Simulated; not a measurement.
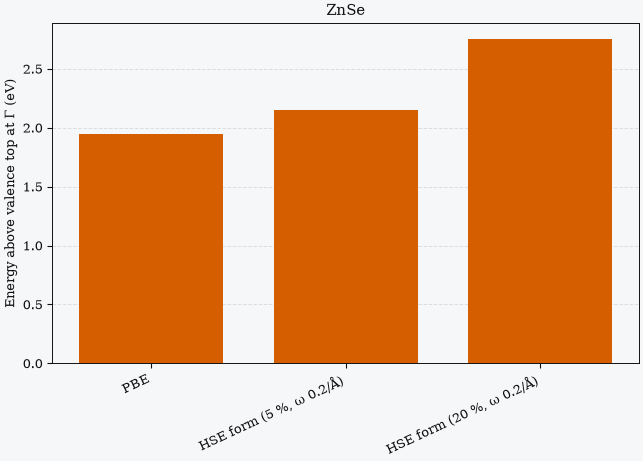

Lowest conduction level at Γ, counted from the valence-band top at Γ, by several methods on one cell of ZnSe, space group P4/nmm (No. 129), 4 atoms in the cell; a = 4.108 Å, c = 6.070 Å (tetragonal axes). All runs are without spin-orbit coupling and carry no moments.

### How do the methods rank at Γ?

From low to high: PBE 1.95, HSE form (5 %, ω 0.2/Å) 2.15, HSE form (20 %, ω 0.2/Å) 2.75 eV.

```
                  method  program  Γ (eV)
                     PBE  unnamed    1.95
 HSE form (5 %, ω 0.2/Å)  unnamed    2.15
HSE form (20 %, ω 0.2/Å)  unnamed    2.75
```

Settings. PBE: built-in PAW, 7×7×5 k mesh, 420 eV cutoff, Fermi-Dirac smearing of 0.05 eV. HSE form (5 %, ω 0.2/Å): built-in PAW, 4×4×3 k mesh, 420 eV cutoff, Fermi-Dirac smearing of 0.05 eV. HSE form (20 %, ω 0.2/Å): built-in PAW, 4×4×3 k mesh, 420 eV cutoff, Fermi-Dirac smearing of 0.05 eV.

These are three of the 9 methods that were run on this cell. Spin-orbit coupling is left out, which matters for Se. The usual form of ZnSe is zincblende. HSE form (5 %, ω 0.2/Å) and HSE form (20 %, ω 0.2/Å): the k mesh is thin for exact exchange. HSE form (5 %, ω 0.2/Å) and HSE form (20 %, ω 0.2/Å): the PAW data sets were made with another functional. LDA, GGA and most meta-GGA functionals understate gaps.

Time and hardware: 3 timed runs behind this (inputs of 4 atoms) took 6.9 to 38 s of wall time each, on 2 threads of AMD EPYC 7R13 (Zen 3) or Intel Xeon at 2.5 GHz (Skylake/Cascade Lake). Of these: PBE single point, 6.9 s. Launch command of the longest: `dft run input.yaml --threads 2 --pin off --max-ram 5632MiB --backend cpu --events-out ev --progress --plain --runs-dir out`. The hosts were shared, so the times are rough. The program was a development build.
